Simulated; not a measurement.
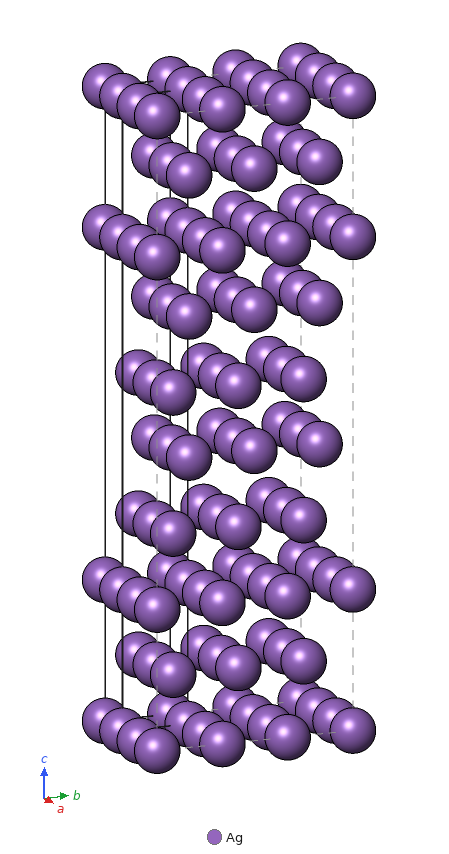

View slightly off an axis, drawn as a spheres-only model. The conventional unit cell (solid box) is repeated to 3×3×1 cells. Cell: a = 2.936 Å, b = 2.936 Å, c = 21.541 Å, α = 90.00°, β = 90.00°, γ = 120.00°.

Summary of the structure:

The element is silver. Space group: R-3m (No. 166). Lattice: rhombohedral (trigonal R). The structure type is α-samarium (9R) type. The cell holds nine atoms. Every Ag atom has twelve Ag at about 2.9 Å as neighbours.

The structure was taken from a structure listed in the Materials Project, with elements exchanged, so it need not be a known form of the compound. This is the structure after a relaxation with DFT PBE, scalar-relativistic, plane waves, PAW.

Timing: the PBE cell relaxation behind this (3 atoms in its input) took 2.4 min of wall time on one thread (processor not recorded). The program was a development build.
